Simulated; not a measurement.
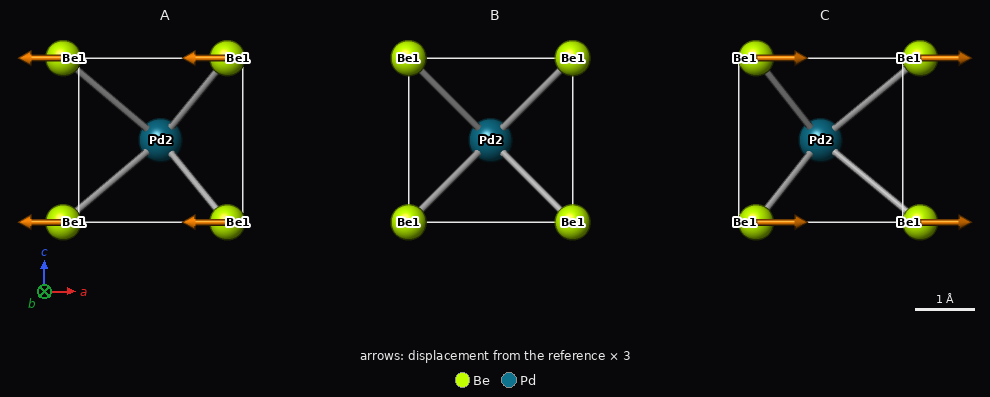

Energy scan for solid BePd (Pm-3m), in which the whole Be sublattice is shifted rigidly, towards the nearest copy of atom 1 (Be) at 2.813 Å, all else fixed. A ball-and-stick model of the cell of the calculation, seen along the b axis. Orange arrows: displacements from the reference.

These are results of DFT r2SCAN, scalar-relativistic, plane waves, PAW, not measurements. Settings: plane-wave cutoff 500 eV; k-point mesh 16 × 16 × 16; occupations gaussian; smearing width 0.15 eV; no spin polarisation. Energies (free energies at the smearing named) are counted from the cell as listed in its source, which wasn't relaxed.

### Order these geometries by energy, lowest first.

Lowest first: B (the displacement 0.00 Å, 0.0 meV/cell), A (the displacement 0.2625 Å, 145.7 meV/cell), C (the displacement −0.30 Å, 190.3 meV/cell). Over the whole scan: the lowest computed point lies at the displacement 0.00 Å (0.0 meV/cell). The end points stand at 190.3 meV/cell (−0.30 Å) and 190.3 meV/cell (0.30 Å). The curvature at zero is about 4.2 eV/Å² per cell. The well is symmetric. At the highest point the shortest interatomic distance is 2.28 Å, against 2.44 Å in the reference. The distortion takes the space group from Pm-3m to P4mm.

Time and hardware: 6 of the runs behind this (r2SCAN single point; inputs of 2 atoms) took 7.8 to 16 s of wall time each (median 15 s), on one thread of Arm Neoverse V2 (where recorded). Some hosts were shared, so the times are rough. The program was a development build.
